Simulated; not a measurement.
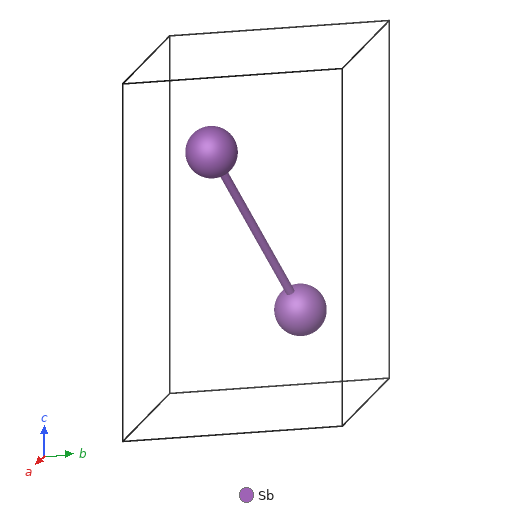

System: Sb, space group P6_3/mmc (No. 194). The picture shows the conventional cell.

Starting cell:
```yaml
crystal:
  lattice:
    - [3.36900, 0.00000, 0.00000]
    - [-1.68450, 2.91760, 0.00000]
    - [0.00000, 0.00000, 5.33000]
  atoms:
    - { symbol: Sb, position: [0.33333, 0.66667, 0.25000] }
    - { symbol: Sb, position: [0.66667, 0.33333, 0.75000] }
```

Method: periodic Kohn-Sham DFT of a crystal at fixed atoms, scaled to the stated factor times the given cell; pressure positive in compression. Level: PBEsol.

| setting | value |
| --- | --- |
| method | frozen-core PAW |
| relativity | scalar |
| k mesh | 12×12×7 |
| occupations | Fermi–Dirac |
| smearing width | 0.05 eV |
| wave cutoff | 420 eV |
| PAW set | soft_2 |

V(given) is 26.20 Å³/atom.

Describe the result: the pressure and largest field gradient Vzz against V/V(given). The V/V(given) takes the values 0.94, 0.96, 0.98, 0.99, 1.01, 1.02, 1.04, 1.06.

The pressure falls from 4.622 GPa at V/V(given) 0.94 to −3.669 GPa at 1.06, and changes sign near 1.00. The largest field gradient Vzz rises from 2.034 1e21 V/m² at V/V(given) 0.94 to 2.445 1e21 V/m² at 1.06. The volume at zero pressure from a fit of the pressures is 26.1 Å³/atom. The bulk modulus from that fit is 68.8 GPa.

```
V/V(given)  pressure (GPa)  largest field gradient Vzz (1e21 V/m²)
      0.94           4.622                                   2.034
      0.96           2.869                                   2.096
      0.98           1.282                                   2.184
      0.99           0.546                                   2.228
      1.01          -0.819                                   2.304
      1.02          -1.451                                   2.337
      1.04          -2.619                                   2.395
      1.06          -3.669                                   2.445
```

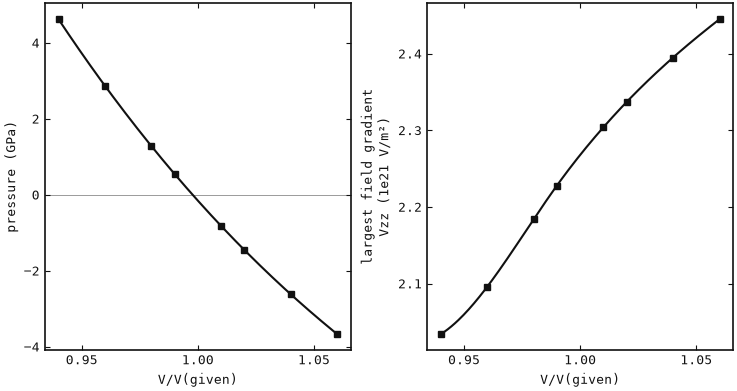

Note: PAW files made with PBE; field gradient without spin-orbit coupling on heavy atoms; no gap: field gradients move with the k mesh; no spin-orbit coupling on heavy atoms; the atomic fractions, and in a volume scan the shape, are frozen while scaling, which makes layered, chain and framework solids too stiff.

Run times: 8 timed runs behind this (inputs of 2 atoms) took 4 to 6 s of wall time each (median 4.5 s), on one thread of Arm Neoverse V2. Launch command: `dft run input.yaml --threads 1 --pin off --max-ram 3072MiB --backend cpu --events-out ev --progress --plain --runs-dir out`. The hosts were shared with other jobs. The program was a development build.
